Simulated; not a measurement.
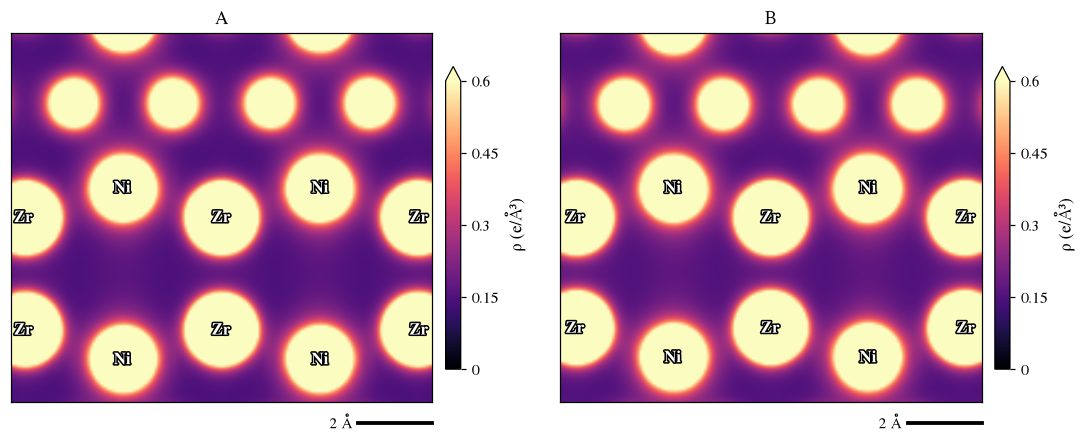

Zr$_{2}$Ni. The valence pseudo-density of two cells that differ in size, on the (110) plane of each (indices in the axes of the calculation cell), at one length scale and on one colour scale: A has 19.0 Å³ an atom and B 18.3.

All numbers below come from DFT PBE, scalar-relativistic, plane waves, PAW.

In a PAW calculation such maps are meaningful between the atoms, not at the nuclei.

### What does the compression do to the bonding and the properties?

From the larger cell to the smaller, the shortest Zr–Zr contact goes from 3.04 to 2.99 Å, and the density at its midpoint from 0.18 to 0.19 e/Å³; Zr–Ni goes from 2.79 to 2.76 Å; the pressure goes from −3.3 to 0.9 GPa.

Timing: of two timed runs behind this (inputs of 6 atoms), the shorter needed 75 s of wall time and the longer 1.9 min, on one thread (processor not recorded). The program was a development build.
